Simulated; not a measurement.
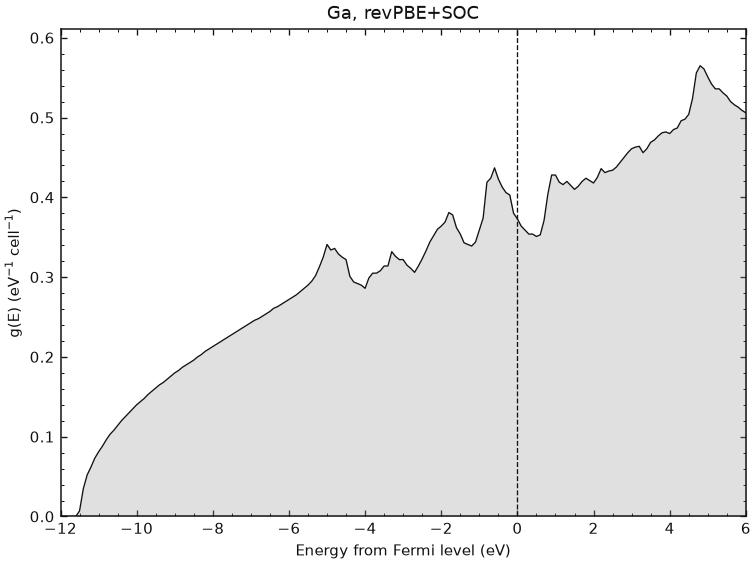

Density of states. Energies are counted from the Fermi level.

Input of the run:

```yaml
crystal:
  lattice: { a: 2.76879744, b: 2.76879744, c: 4.62244767, alpha: 90.0, beta: 90.0, gamma: 90.0 }
  space_group: 139
  reduce_to_primitive: true
  atoms:
    - { symbol: Ga, wyckoff: "2a", position: [0.0, 0.0, 0.0] }
hamiltonian:
  xc: revpbe
  pseudopotentials: { kind: nc_fr, accuracy: stringent }
magnetization:
  noncollinear: true
  spin_orbit: true
kpoints:
  mp_grid: { grid: [13, 13, 13] }
scf:
  occupations: { method: gaussian, width: 0.1 }
  n_extra_bands: 6
output:
  forces: true
  stress: true
  eigenvalues: true
  dos: { projected: false, de: 0.05, nscf_kmesh: { grid: [20, 20, 20] } }
```

System: Ga, space group I4/mmm (No. 139), 1 atom in the primitive cell.

Method: revPBE, PseudoDojo stringent (PBE files), spin-orbit coupling, no magnetisation, 13×13×13 k mesh in the self-consistent step, 1551 eV cutoff, Gaussian smearing of 0.1 eV.

**Metal or insulator, and how many states lie at the Fermi level?**

It is a metal. The density of states at the Fermi level is about 0.38 per eV and cell (mean within 0.25 eV).

The density of states comes from the program's own step for it, whose mesh and broadening can differ from those of the self-consistent step. The potentials were made for another functional. The cell is at 5 GPa in this functional. This isn't the form of Ga at room conditions, which is orthorhombic.

Time and hardware: the run behind this needed 5 min of wall time on one thread of Arm Neoverse V1, with a peak memory of 1.8 GiB. Launch command: `dft run input.yaml --threads 1 --pin off --max-ram 2560MiB --backend cpu --events-out ev --progress --plain --runs-dir out`. The host was shared, and the program was a development build.
